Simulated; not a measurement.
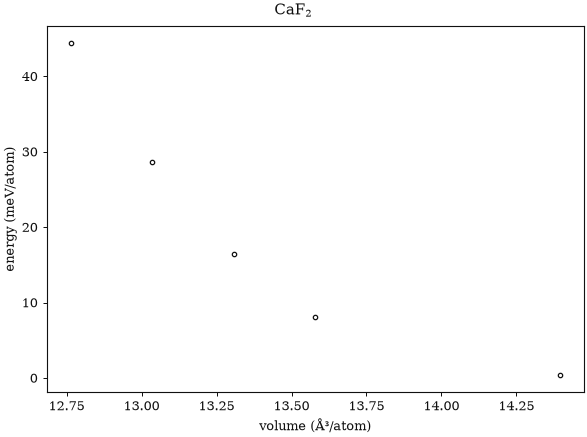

The figure shows the energy against volume for CaF₂, space group Fm-3m (No. 225).

Starting cell:
```xyz
3
Lattice="0.0000 2.7310 2.7310 2.7310 0.0000 2.7310 2.7310 2.7310 0.0000" Properties=species:S:1:pos:R:3 pbc="T T T"
Ca    0.0000    0.0000    0.0000
F     4.0965    4.0965    4.0965
F     1.3655    1.3655    1.3655
```

Calculation: plane-wave DFT, no spin polarisation; energies at scaled volumes of the given cell, shape and fractions fixed, counted from the fit's minimum, third-order Birch-Murnaghan fit. Level: BLYP.

k mesh 8×8×8; occupations Fermi–Dirac; smearing width 0.05 eV; potentials built-in PAW; wave cutoff 420 eV; density cutoff 1680 eV.

The points at volume 13.85 Å³/atom and 14.12 Å³/atom are left out of the plot. What values does the calculation give there?

```csv
volume (Å³/atom),energy (meV/atom)
13.85,2.74
14.12,0.28
```

Note: the functional was run on potentials made for another functional.

Time and hardware: the BLYP equation of state behind this (3 atoms in its input) needed 6.7 s on 2 threads of Arm Neoverse V1. The host was shared with other jobs. The program was a development build.
